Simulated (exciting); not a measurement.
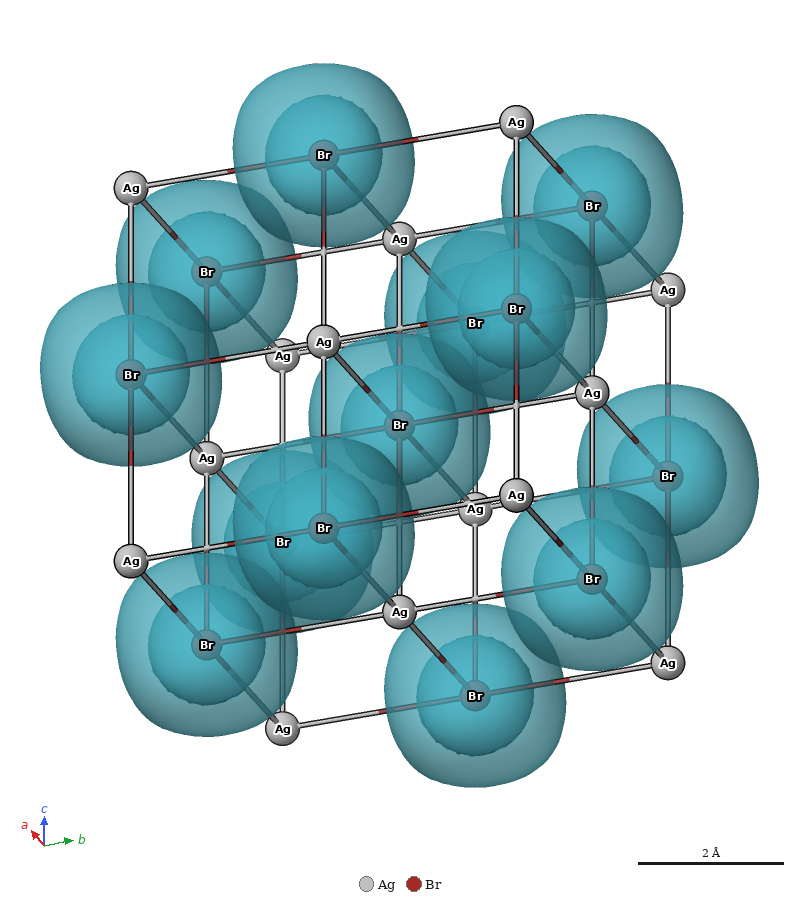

The picture shows: AgBr. Isosurface of the ELF at 0.6 (cyan), seen at an oblique angle. Only the valence region is drawn (cores and ρ < 0.01 e/Å³ removed). Sticks mark near contacts.

Space group Fm-3m.

These are results of exciting Kohn-Sham DFT of a periodic cell, PBE, all-electron LAPW+lo, shipped species files in exciting sodium, not measurements.

Describe the localisation domains.

The surface consists of four regions wrapped around Br (the valence shell of each), counted in one cell of 8 atoms. Any copies at cell faces, edges or corners count once. Along the contacts the grid gives the following. Ag–Br (2.87 Å): the ELF peaks at about 0.75 in the valence shell of Br, 1.0 Å from its nucleus, and drops to about 0.10 between the two atoms.

Does the calculation give a band gap?

It is gapped, with a Kohn–Sham gap of 0.68 eV on the k-point mesh (the band edges may lie off the mesh, which would make the gap smaller).

The PBE single point behind this (2 atoms in its input) took 3.5 min (wall time) on one thread of Arm Neoverse V1. The command was `OMP_NUM_THREADS=1 exciting_smp`. The host was shared, so the time is rough.
